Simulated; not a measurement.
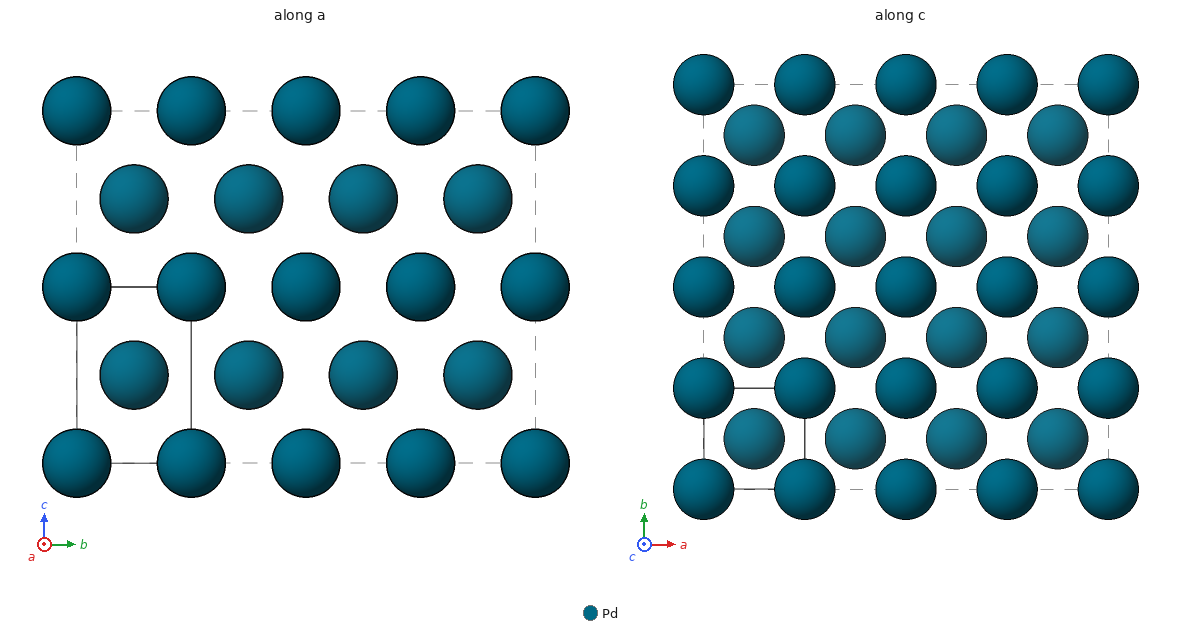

We look at a spheres-only model of the crystal along the a axis and along the c axis. One conventional unit cell is drawn solid; the view covers 4×4×2 cells.

Pd, space group I4/mmm (No. 139), a = 2.53 Å, b = 2.53 Å, c = 3.89 Å, α = 90.00°, β = 90.00°, γ = 90.00°.

Run with DFT LDA, scalar-relativistic, plane waves, PAW and these settings: cutoff 420 eV, k-points about 0.15 Å⁻¹ apart, Gaussian smearing of 0.15 eV, no spin polarisation.

> Metal or not?

No gap: in this calculation bands cross the Fermi level.

> Would the cell expand or shrink if it could?

The computed pressure is 41.6 GPa (compressed: it would expand). The stress isn't hydrostatic: its largest component is 45.7 GPa in size.

The model was built from a structure as deposited in the Crystallography Open Database. The cell was then strained or its atoms displaced on purpose. An electronic-structure calculation with the program was run on it.

At this level of theory the cell isn't at rest (compressed, at 42 GPa), so its distances can differ from those at equilibrium, the more so the softer the solid.

Timing: the LDA single point behind this took 2.9 s of wall time on one thread (processor not recorded). Command: `dft run input.yaml --threads 1 --pin off --max-ram 1228MiB --backend cpu --events-out ev --progress --plain --runs-dir out`. The program was a development build.
